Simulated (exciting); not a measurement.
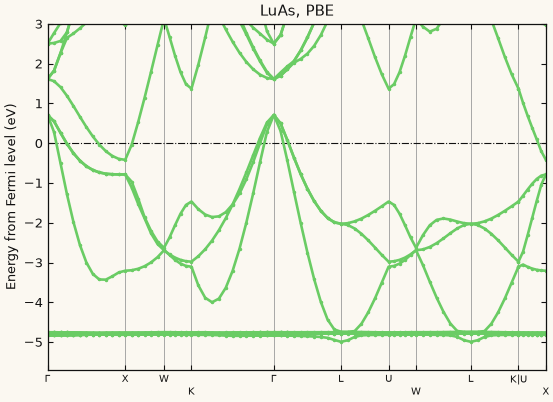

Band structure of rocksalt LuAs, space group Fm-3m, 2 atoms in the primitive cell (cubic a = 5.676 Å). Level of theory: PBE, all-electron LAPW+lo, shipped species files, valence relativity iora*, no spin polarisation, no spin-orbit coupling, 8×8×8 k mesh, Fermi-Dirac smearing of 0.05 eV; code exciting. Energies are counted from the Fermi level.

A metal: 4 bands cross the Fermi level along this path. Bands cross the Fermi level on Γ–X, X–W, K–Γ, Γ–L and U–X, and not on W–K, L–U, U–W, W–L and L–K. At U the nearest levels lie 1.47 eV below and 1.37 eV above the Fermi level.

Spin-orbit coupling is left out, which matters for Lu and As. Semilocal functionals put the filled 4f levels of Lu too high. The cell is a database's computed one. Bands are joined in order of energy, so crossings between the computed points show as kinks or gaps.

Timing: the PBE band structure behind this (2 atoms in its input) needed 2.9 min of wall time on one thread of Arm Neoverse V2. The command was `OMP_NUM_THREADS=1 exciting_smp`. The host was shared, so the time is rough.
